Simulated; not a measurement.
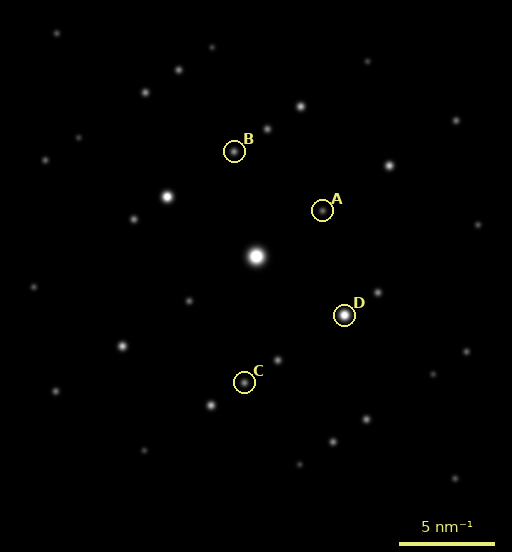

The pattern is a kinematic simulation for 300 kV electrons (no multiple scattering; isotropic B = 1 Å²). The zone axis points towards the electron source and the pattern is seen from the source side.

Si, space group Ia-3 (No. 206), a = 6.659 Å. Structure: coordinates from a relaxation with the program, DFT, PBE, plane waves (420 eV) with PAW, scalar-relativistic.

```csv
atom,site,symmetry,x,y,z
Si,16c,.3.,0.1015,0.1015,0.1015
```

Spot A is indexed 0 -2 2 and spot B 2 -3 -1.

Question: What are the indices of the remaining marked spots?

Answer: C = −(1/2)A − B = -2 4 0 (d = 1.489 Å). D = A − B = -2 1 3 (d = 1.780 Å).

Question: Find the zone axis.

Answer: The cross product of A and B is parallel to [211]; every spot obeys hu + kv + lw = 0.

Question: What are the spacings of A and B and the angle between them?

Answer: d(A) = 2.354 Å, d(B) = 1.780 Å, and the angle is 67.8°.

The PBE relaxation behind this (8 atoms in its input) took 6.2 s on 2 threads (processor not recorded). The program was a development build.
